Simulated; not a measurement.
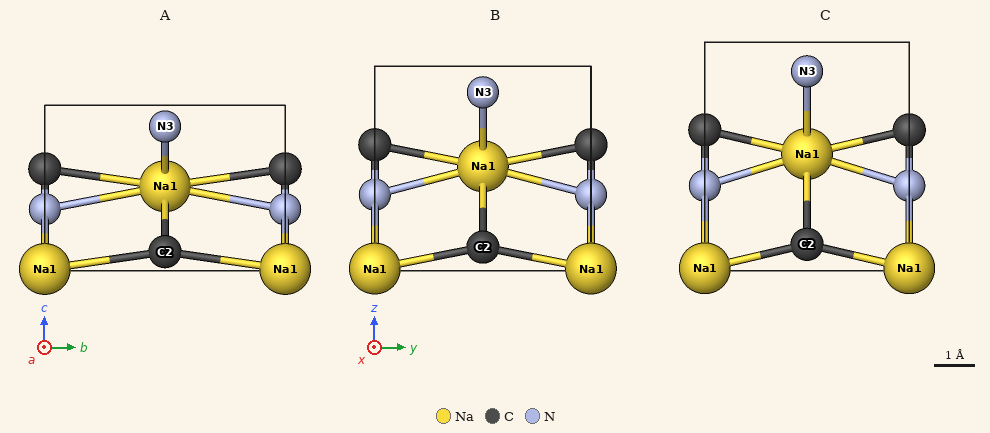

Frames of a one-coordinate scan of crystalline NaCN (Imm2). x, y and z are the Cartesian axes of the input. A ball-and-stick model of the conventional cell (2 times the calculation's cell), seen along the a axis. Lengths and directions refer to the drawn axes.

Computed with DFT LDA, scalar-relativistic, plane waves, PAW. Settings: plane-wave cutoff 420 eV; k-point mesh 8 × 8 × 8; occupations gaussian; smearing width 0.05 eV; no spin polarisation. Energies (free energies at the smearing named) are counted from the cell as listed in its source, which wasn't relaxed.

> Which coordinate changes from frame to frame?

The ratio of the cell's length along z to its lengths across, counted as 1 for the reference, is changed at fixed volume (a c/a path), with the atoms kept at their fractional coordinates. In the frames the relative ratio is 0.80 (A), 1.10 (B), 1.30 (C). Their energies are 666 meV/atom, 114 meV/atom, 655 meV/atom.

Time and hardware: 9 of the runs behind this (LDA single point; inputs of 3 atoms) took 5.9 to 7.3 s of wall time each (median 6.5 s), on one thread (processor not recorded). The program was a development build.
